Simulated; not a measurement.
A periodic structure is given below.

```
CELL_PARAMETERS angstrom
5.31514 0.00000 0.00000
0.00000 7.01025 0.00000
0.00000 0.00000 8.59409
ATOMIC_POSITIONS crystal
Si 0.00000 0.02908 0.81695
Si 0.50000 0.02908 0.68305
Si 0.00000 0.97092 0.18305
Si 0.50000 0.97092 0.31695
O 0.50000 0.75000 0.26628
O 0.50000 0.25000 0.73372
O 0.75000 0.93014 0.75000
O 0.75000 0.06986 0.25000
O 0.25000 0.06986 0.25000
O 0.25000 0.93014 0.75000
O 0.00000 0.00000 0.00000
O 0.50000 0.00000 0.50000
Si 0.50000 0.52908 0.31695
Si 0.00000 0.52908 0.18305
Si 0.50000 0.47092 0.68305
Si 0.00000 0.47092 0.81695
O 0.00000 0.25000 0.76628
O 0.00000 0.75000 0.23372
O 0.25000 0.43014 0.25000
O 0.25000 0.56986 0.75000
O 0.75000 0.56986 0.75000
O 0.75000 0.43014 0.25000
O 0.50000 0.50000 0.50000
O 0.00000 0.50000 0.00000
```

What does this file describe?

The solid is SiO2. It belongs to space group Imma (No. 74) and has a body-centred orthorhombic lattice. Cell content 8 Si, 16 O; Z = 8. About every Si there are four O in a tetrahedral arrangement at 1.59 to 1.61 Å. The neighbours of O are two Si at 1.59 to 1.61 Å. The bonds build a three-dimensional framework.

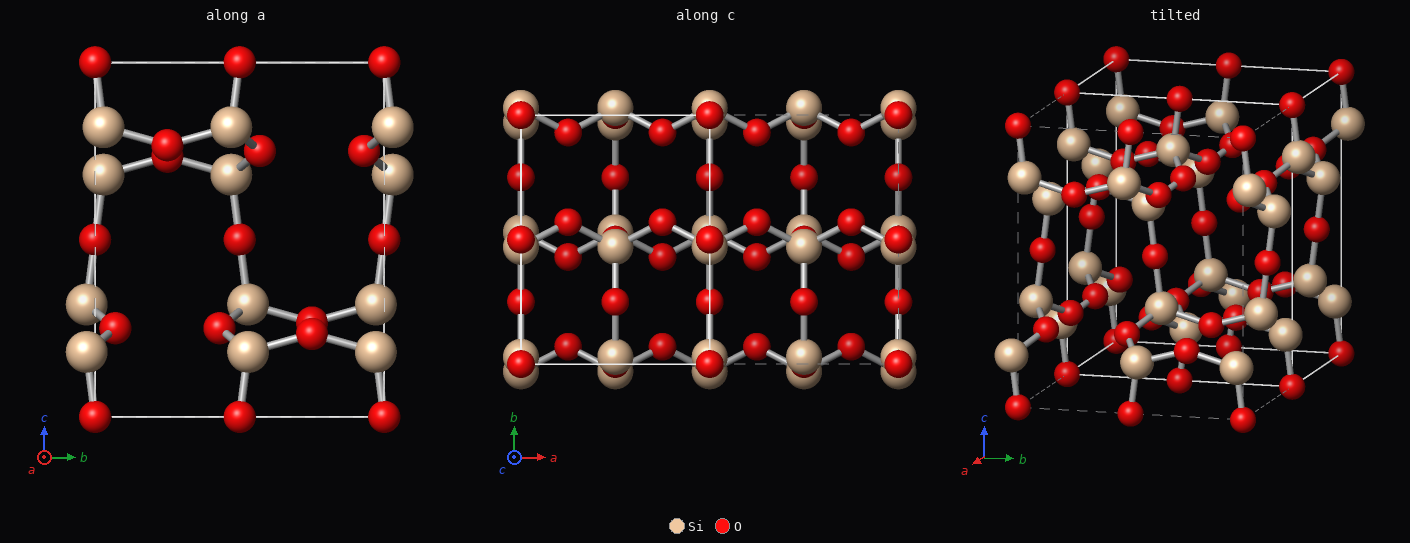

The figure gives a ball-and-stick picture of the atoms, viewed along the a axis, along the c axis and slightly off an axis. The drawing covers 2×1×1 cells, and the solid lines enclose one conventional unit cell.

Provenance: a structure listed in the Materials Project. It was relaxed with the program, DFT PBE, scalar-relativistic, plane waves, PAW under a constraint or pressure on the cell, so some stress remains.

At this level of theory the run's own cell isn't at rest (compressed, at 12 GPa), so its distances can differ from those at equilibrium, the more so the softer the solid.

The run behind this (12 atoms in its input) took 77 s of wall time on 2 threads of Intel Xeon at 2.6 GHz (Ice Lake), with a peak memory of 0.68 GiB. The command was `dft run input.yaml --threads 2 --pin off --max-ram 5120MiB --backend cpu --events-out ev --progress --plain --runs-dir out`. The host was shared, and the program was a development build.
